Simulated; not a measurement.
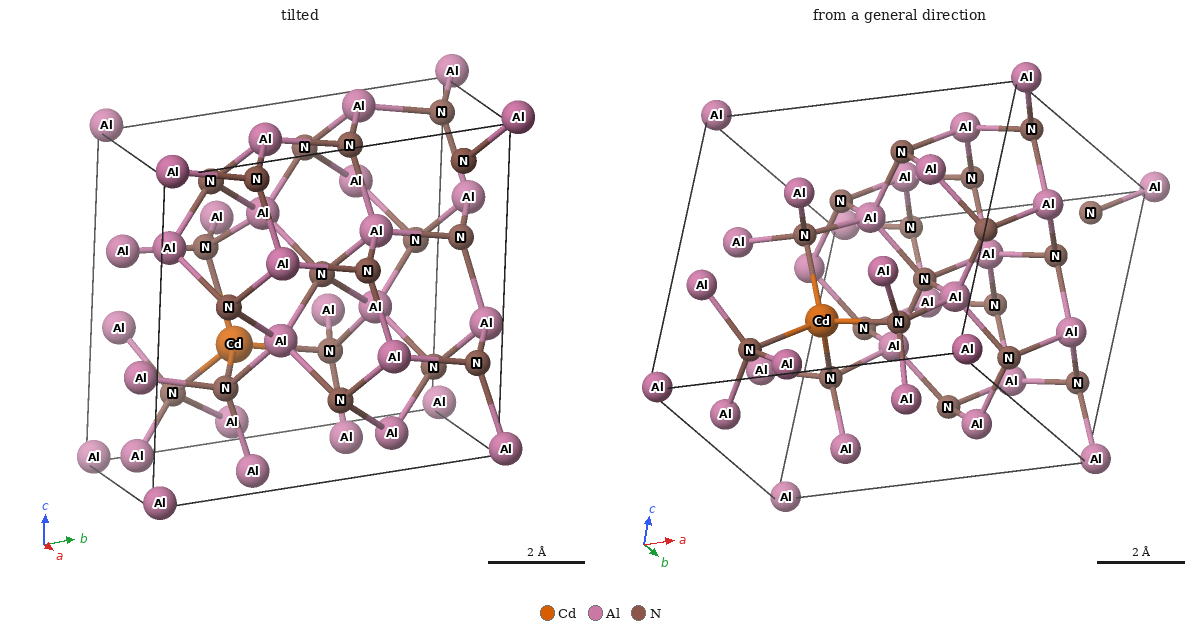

The figure gives a ball-and-stick picture of the atoms, viewed slightly off an axis and from a general direction. The frame is the supercell; atoms at its boundary are shown with their periodic copies. The host is AlN, in a cell of 36 sites, and the cell is neutral.

**Spot the defect.**

Cadmium on an aluminium site (a substitutional impurity). It is bonded to four N in a tetrahedral arrangement at about 2.1 Å.

Setup: unnamed code, DFT PBEsol, scalar-relativistic, plane waves, PAW; an energy cutoff of 420 eV, a 2×2×2 mesh of k-points, Gaussian smearing of 0.02 eV, collinear spins.

**Is the defect spin-polarised?**

Yes, a net moment of 1.0 μB per cell in this solution.

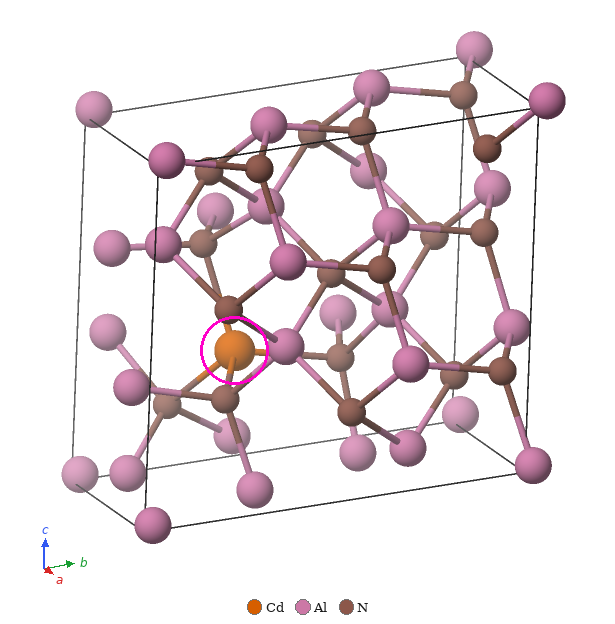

The same cell with a ring at the defect's site.

The atoms were relaxed in the host's cell with DFT PBEsol, scalar-relativistic, plane waves, PAW.

The PBEsol relaxation behind this (36 atoms in its input) took 53 s on 8 threads of Arm Neoverse N1, with a peak memory of 1.2 GiB. The machine was shared, so the time is rough. The program was a development build.
